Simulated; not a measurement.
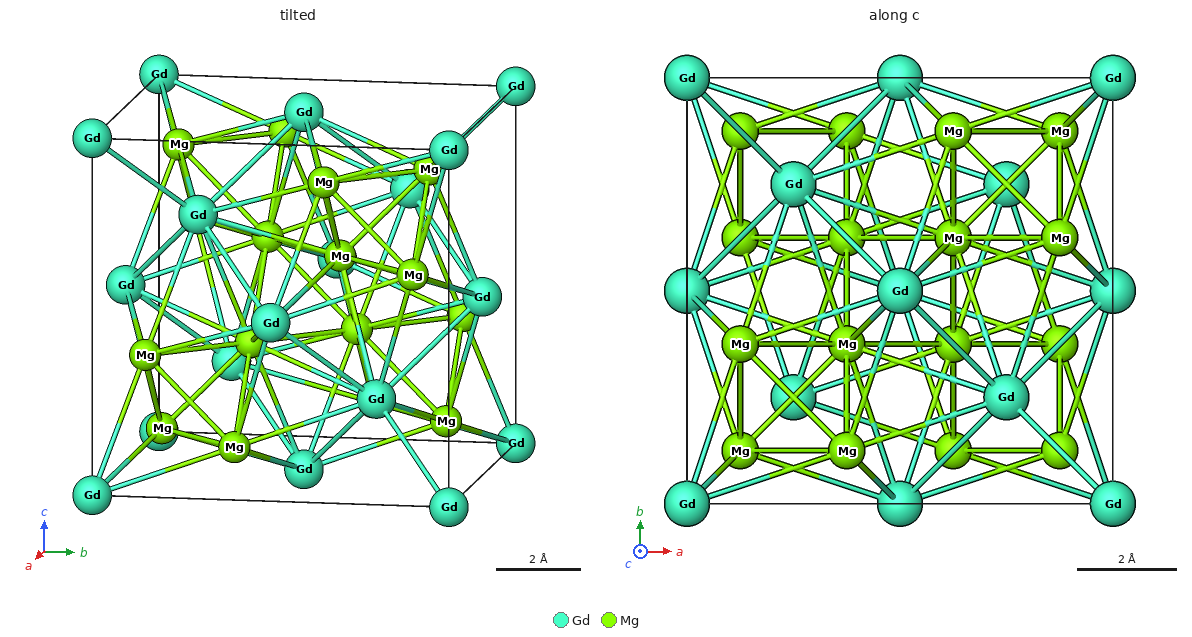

We look at a ball-and-stick model of the crystal slightly off an axis and along the c axis. The conventional unit cell is outlined; an atom on or near a face, edge or corner is repeated at each equivalent position. Cell: a = 8.69 Å, b = 8.69 Å, c = 8.69 Å, α = 90.00°, β = 90.00°, γ = 90.00°.

The geometry is that of a structure as deposited in the Crystallography Open Database, scaled to 103.9 % of the listed volume, without relaxation. An electronic-structure calculation with the program was run on it.

> What can be read from this drawing?

Formula: GdMg2. Its lattice is face-centred cubic, its space group Fd-3m (No. 227). It belongs to the family called cubic Laves phase (C15, MgCu₂ type). Content of the cell: 8 Gd, 16 Mg (Z = 8). Each Gd is bonded to twelve Mg and four Gd (about 3.6 Å to Mg, 3.8 Å to Gd). Around each Mg lie six Gd and six Mg (about 3.6 Å to Gd, 3.1 Å to Mg). The bonds build a three-dimensional framework.

Setup: DFT, PAW plane waves, PBE+U; wavefunction cutoff 420 eV, k-points about 0.30 Å⁻¹ apart, Fermi-Dirac smearing of 0.1 eV, U_eff = 7.23 eV on Gd f, collinear spins.

> Which atoms carry magnetic moments in this run, and how do they order?

The state reached is ferromagnetic. Sizes: Gd 7.6 μB; net moment 33.0 μB in the run's cell of 12 atoms.

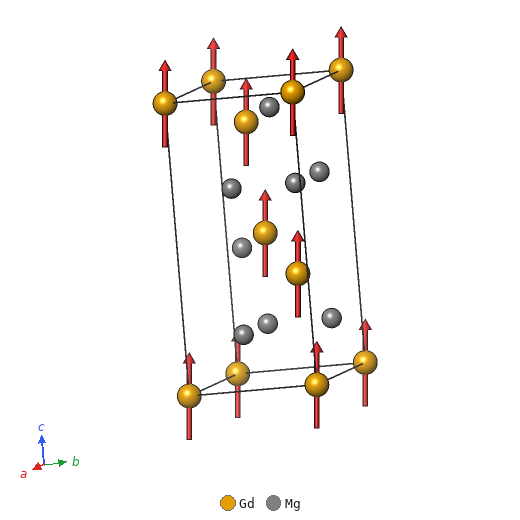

Site moments above 0.25 μB as arrows, small induced ones on non-metal atoms left out (red along the largest or up, blue against, purple across). The run's cell of 12 atoms is drawn in a reduced setting, so axes and origin can differ from the first picture.

> What is the band gap, if any?

A metal: bands cross the Fermi level.

> Give the Bader charge of each element.

Gd +0.61 e; Mg -0.30 e.

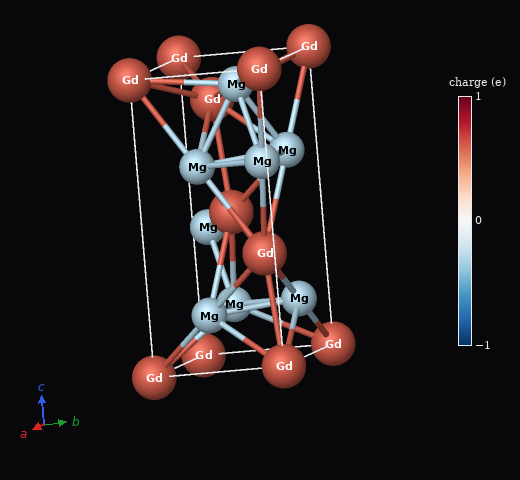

The atoms coloured by those charges. The run's cell of 12 atoms is drawn in a reduced setting, so axes and origin can differ from the first picture.

> Are forces and stress small enough to call this relaxed?

No. The largest force is 0.01 eV/Å. The pressure is -1.0 GPa, so the cell would contract.

Timing: the run behind this (12 atoms in its input) took 2.5 min (wall time) on 2 threads (processor not recorded). The program was a development build.
